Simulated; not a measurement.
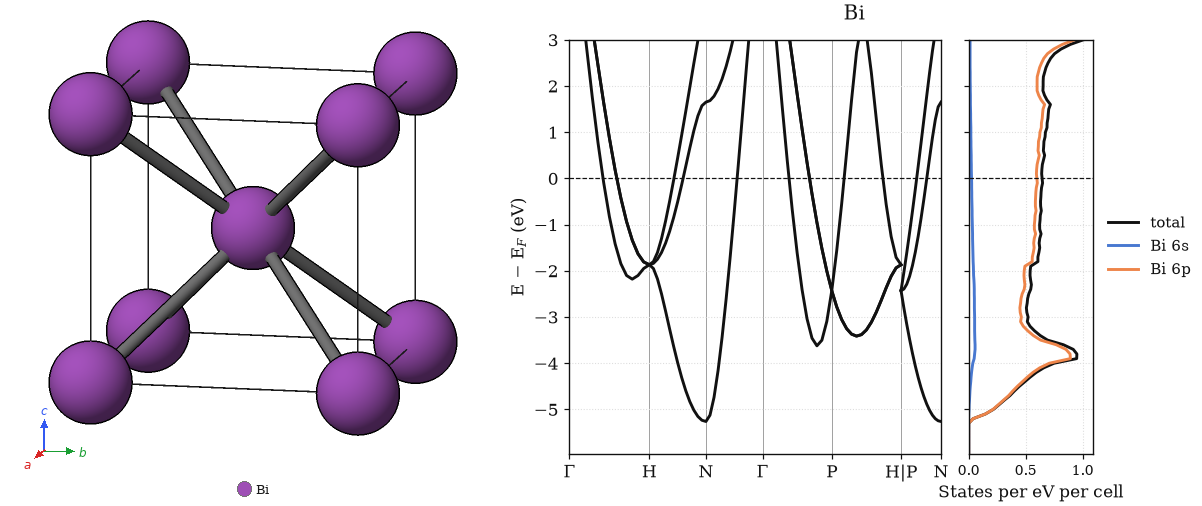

Band structure and density of states, beside the structure. Energies are counted from the Fermi level. The partial curves are projected on Löwdin-orthogonalised atomic shells.

Calculation on Bi, space group Im-3m, 1 atom in the cell; a = 3.39 Å, b = 3.39 Å, c = 3.39 Å, α = 109.47°, β = 109.47°, γ = 109.47°.

Method: DFT PBE+D3(BJ), scalar-relativistic, plane waves, PAW, no spin polarisation, 16×16×16 k mesh, 420 eV cutoff.

**Metal, semiconductor or insulator?**

A metal: 3 bands cross the Fermi level along this path.

**On which lines of the path do bands cross the Fermi level?**

Bands cross the Fermi level on every line of the path.

**Which states dominate at the Fermi level?**

By projected weight, the states within 0.3 eV of the Fermi level are Bi 6p almost alone.

**What is the density of states at the Fermi level?**

The density of states at the Fermi level is about 0.64 per eV and cell (mean within 0.25 eV).

Spin-orbit coupling is left out, which matters for Bi.

Cost: the PBE+D3(BJ) single point behind this took 13 s (wall time) on one thread of Arm Neoverse V2, with a peak memory of 0.35 GiB. Command: `dft run input.yaml --threads 1 --pin off --max-ram 2560MiB --backend cpu --events-out ev --progress --plain --runs-dir out`. The host was shared, and the program was a development build.
